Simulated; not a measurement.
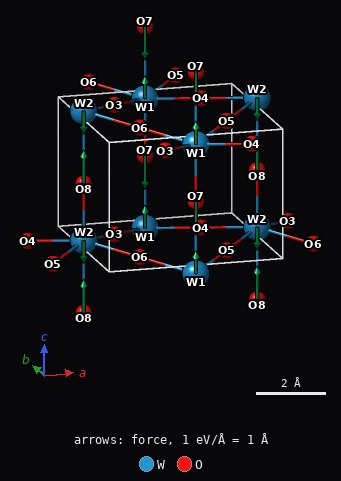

Starting geometry of crystalline WO₃ (set up in P4/nmm) with the computed forces as green arrows. A ball-and-stick model of the cell of the calculation, seen slightly off an axis.

Theory: DFT, PBE, plane-wave PAW, default files, scalar-relativistic, frozen cores. Set-up: plane-wave cutoff 420 eV; k-point mesh 4 × 4 × 5; occupations fermi dirac; smearing width 0.02 eV; no spin polarisation; potentials kind: paw, frozen_core: stored; atoms relaxed in a fixed cell; force threshold 0.02 eV/Å; at most 60 steps.

**What follows when this structure is relaxed?**

It isn't relaxed: the largest force vector, on O atoms, is 1.05 eV/Å. The final displacements follow the starting forces only in part (cosine between the two patterns 0.69). After 3 accepted moves (4 points after the start) the energy has fallen by 3.5 meV per atom. The largest force component goes from 1.1 to 0.0072 eV/Å. 1 step only repeated the SCF at the same geometry. The largest moves, 0.032 Å, are those of O7 and O8. O8 goes along +c. By element the largest moves are O 0.032 Å, W 0.007 Å. The cell doesn't change. Near-neighbour distances that change, for instance: W1–O7 1.730 → 1.755 Å, W1–O7 (another image) 2.205 → 2.180 Å. The space group stays P4/nmm (No. 129).

Timing: the run behind this (8 atoms in its input) needed 8.1 s of wall time on one thread of AMD EPYC 9R14 (Zen 4), with a peak memory of 0.44 GiB. The command was `dft run input.yaml --threads 1 --pin off --max-ram 3072MiB --backend cpu --events-out ev --progress --plain --runs-dir out`. The host was shared, so the time is rough. The program was a development build.
